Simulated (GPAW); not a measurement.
The cell of CsFeF$_{3}$ (Pm-3m, No. 221). Origin of the cell: a cell listed in the Materials Project, as set up for an electronic-structure calculation.

```yaml
crystal:
  lattice:
    - [4.31177, 0.00000, 0.00000]
    - [0.00000, 4.31177, 0.00000]
    - [0.00000, 0.00000, 4.31177]
  atoms:
    - { symbol: Cs, position: [0.00000, 0.00000, 0.00000] }
    - { symbol: Fe, position: [0.50000, 0.50000, 0.50000] }
    - { symbol: F, position: [0.50000, 0.00000, 0.50000] }
    - { symbol: F, position: [0.50000, 0.50000, 0.00000] }
    - { symbol: F, position: [0.00000, 0.50000, 0.50000] }
```

Bond valence s = exp((R0 − d)/b), R0 fitted to published crystal structures with b = 0.37 Å; R0 in Å: Cs+–F 2.283; Fe2+–F 1.660.

**Calculate the bond-valence sums (anions within 5 Å).**

```
site              x, y, z  formal valence  bond-valence sum  difference
 Cs1  0.000, 0.000, 0.000              +1              1.51        0.51
 Fe1  0.500, 0.500, 0.500              +2              1.58       -0.42
  F1  0.500, 0.000, 0.500              −1              1.03        0.03
```

The global instability index (root mean square of the differences over all atoms) is 0.30 v.u.: above 0.2, which by the usual rule of thumb marks a strained structure. The cell was not relaxed for this table, and a volume that is off by a few per cent shifts all sums together.

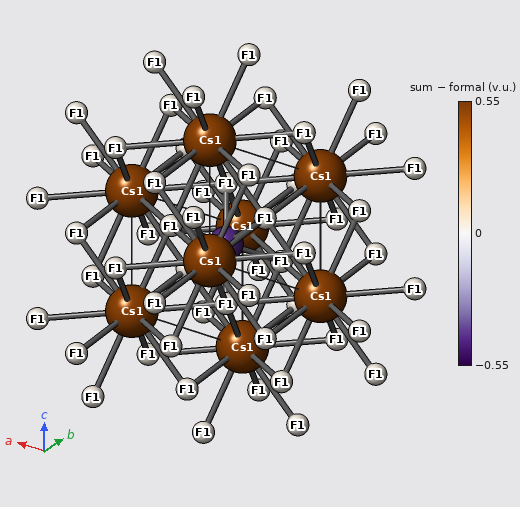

Atoms coloured by sum less the size of the formal valence, view from a free direction.

The PBE single point behind this (5 atoms in its input) took 2.1 min (wall time) on one thread of Arm Neoverse V1. The host was shared, so the time is rough.
